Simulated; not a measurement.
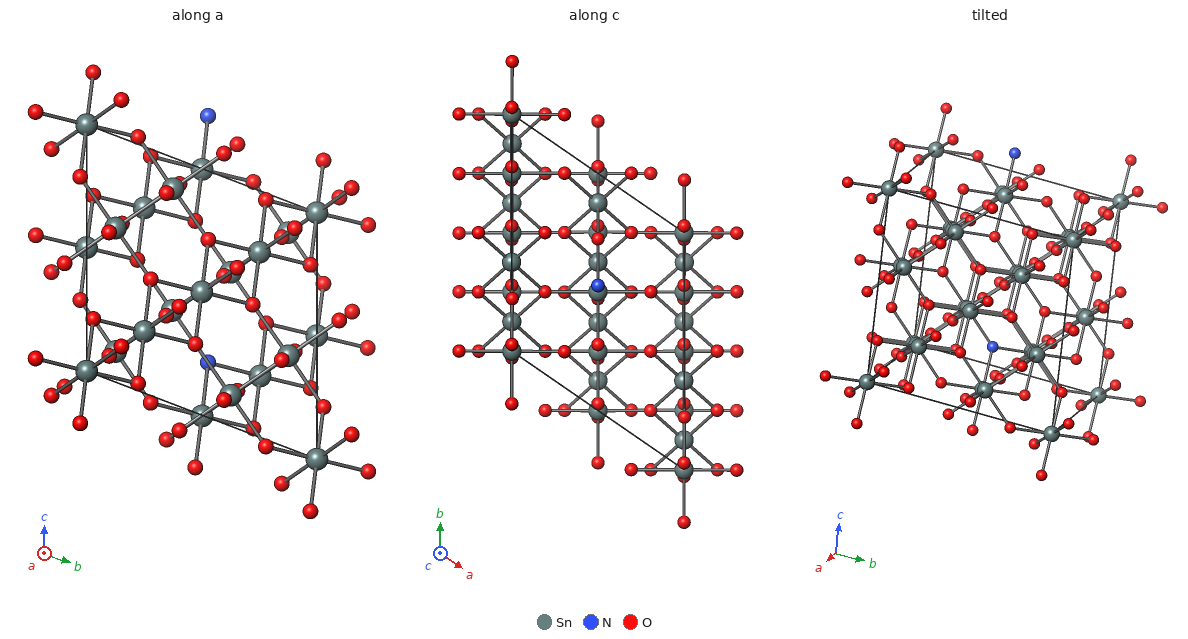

Drawn in the ball-and-stick manner and seen along the a axis, along the c axis and slightly off an axis. Lines trace the edges of the simulation cell. A few atoms beyond the faces are included. Cell: a = 9.410 Å, b = 9.410 Å, c = 9.410 Å, α = 93.02°, β = 118.27°, γ = 118.27°.

- The stoichiometry is Sn16NO31.
- Space group Fmm2 (No. 42), lattice face-centred orthorhombic.
- The cell comprises 1 formula unit: 16 Sn, 1 N, 31 O.
- N is coordinated by three Sn at about 2.1 Å. Each O has three Sn at about 2.1 Å.
- Neighbours within bonding distance: Sn 6.
- The bonds build a three-dimensional framework.

Provenance: a structure listed in the Materials Project, repeated into a supercell with a point defect put in. The atoms were relaxed in a fixed cell with DFT PBE, scalar-relativistic, plane waves, PAW.

A run of the PBE relaxation behind this (48 atoms in its input) took 3.7 min (wall time) on 4 threads of Arm Neoverse V2, with a peak memory of 3.2 GiB. The host was shared with other jobs. The program was a development build.
